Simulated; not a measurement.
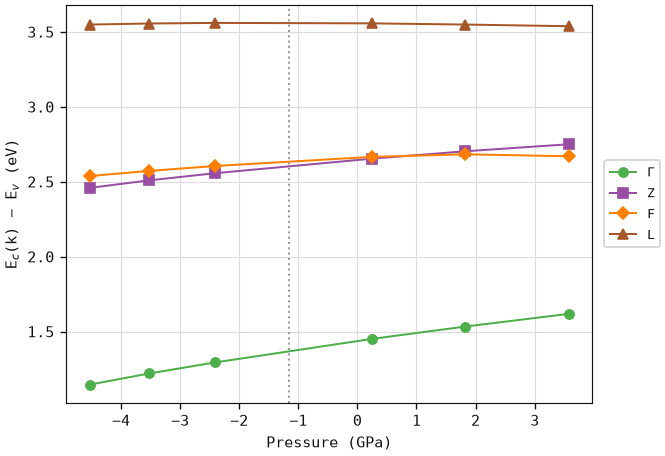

Lowest conduction level at each named k point, counted from the valence-band top at Γ. In reduced coordinates of the cell that was run, Z is (0.5, 0.5, 0.5), F is (0.5, 0.5, 0) and L is (0.5, 0, 0). One run is left out (dotted line).

System: Zn$_{2}$SeS, space group R3m, 4 atoms in the primitive cell. The cell is scaled at fixed shape and fractional positions. At 21.10 Å³/atom, a = 3.907 Å, c = 19.151 Å (hexagonal axes). PBEsol, all-electron LAPW, no spin polarisation, no spin-orbit coupling, 8×8×8 k mesh, Fermi-Dirac smearing of 0.05 eV.

| pressure | Γ (eV) | Z (eV) | F (eV) | L (eV) | volume (Å³/atom) |
| --- | --- | --- | --- | --- | --- |
| −4.5 GPa | 1.15 | 2.46 | 2.54 | 3.55 | 22.37 |
| −3.5 GPa | 1.22 | 2.51 | 2.57 | 3.56 | 21.95 |
| −2.4 GPa | 1.29 | 2.56 | 2.60 | 3.56 | 21.52 |
| 0.3 GPa | 1.45 | 2.65 | 2.67 | 3.56 | 20.68 |
| 1.8 GPa | 1.53 | 2.70 | 2.68 | 3.55 | 20.26 |
| 3.6 GPa | 1.62 | 2.75 | 2.67 | 3.54 | 19.84 |

Q: What does the missing run, at −1.2 GPa, give?

A: Fits through the other points give 1.37 eV at Γ (a parabola), 2.61 eV at Z (a parabola), 2.64 eV at F (a parabola) and 3.55 eV at L (a straight line). The run itself gives 1.37, 2.61, 2.64 and 3.56 eV, within 0.01 eV of the estimates.

Spin-orbit coupling is left out, which matters for Se. LDA, GGA and most meta-GGA functionals understate gaps. The cell comes from a database of computed structures, and whether it is the stable form of this composition wasn't checked.

Run times: 7 timed runs behind this (PBEsol single point; inputs of 4 atoms) took 85 s to 2 min of wall time each (median 1.8 min), on 2 threads of AMD EPYC 7R43 (Zen 3). Launch command: `dft run input.yaml --threads 2 --pin off --max-ram 8192MiB --backend cpu --events-out ev --progress --plain --runs-dir out`. The hosts were shared with other jobs. The program was a development build.
